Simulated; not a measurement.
System: N, space group P6_3/mmc (No. 194), 4 atoms in the cell, relaxed with r2SCAN+rVV10; a = 3.580 Å, c = 7.642 Å (hexagonal axes). Starting point: r2SCAN, norm-conserving set, no spin polarisation, no spin-orbit coupling, 6×6×2 k mesh, 1252 eV cutoff, fixed occupations. Many-body step: G0W0 with empty bands 319, screening cutoff 140 eV and frequency treatment contour deformation.

In r2SCAN the smallest gap over these k points is 7.74 eV, with direct gaps of 7.80 eV at M, 8.10 eV at K and 8.38 eV at (0.17, 0.17, 0.00).

What does G0W0 give?

Over the k points that were corrected, the smallest gap goes from 7.74 eV in r2SCAN ((0.17, 0.17, 0.00) to M) to 13.67 eV in G0W0 ((0.17, 0.17, 0.00) to M), a change of +5.93 eV (+77 %). Counted from the valence top, the lowest empty level moves by +5.93 eV at M, +6.01 eV at K and +6.12 eV at (0.17, 0.17, 0.00); over the 13 points that were corrected the shifts run from +5.93 to +6.55 eV: a spread of 0.62 eV on a mean of 6.17 eV, so one scissor shift doesn't describe this level. The top filled level also moves against the valence top, by −0.08 eV at (0.00, 0.17, −0.50). The quasiparticle weight (renormalisation factor) lies between 0.84 and 0.88 for the top filled and first empty levels.

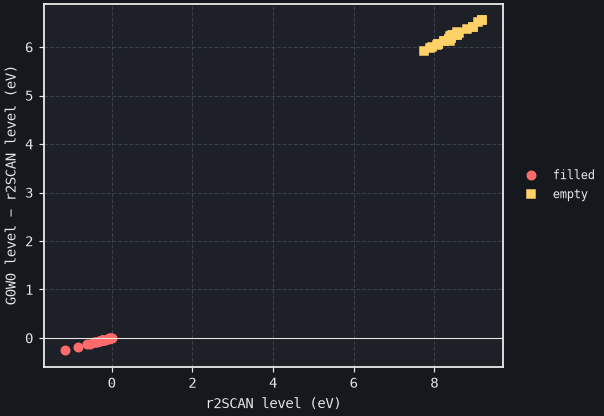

Change of each level from r2SCAN to G0W0 against its r2SCAN energy, both sets counted from their own valence top.

| k point | r2SCAN direct gap (eV) | G0W0 direct gap (eV) |
| --- | --- | --- |
| M | 7.80 | 13.73 |
| K | 8.10 | 14.14 |
| (0.17, 0.17, 0.00) | 8.38 | 14.50 |

The potentials were made for another functional. The k mesh is thin for GW. The cell comes from a database of computed structures, and whether it is the stable form of this composition wasn't checked. Bands, cutoffs and mesh are finite, so these values aren't at the basis limit.

The run behind this (4 atoms in its input) needed 4.7 min on 2 threads of Arm Neoverse V2, with a peak memory of 1.6 GiB. Launch command: `dft run input.yaml --threads 2 --pin off --max-ram 3686MiB --backend cpu --events-out ev --progress --plain --runs-dir out`. The host was shared, and the program was a development build.
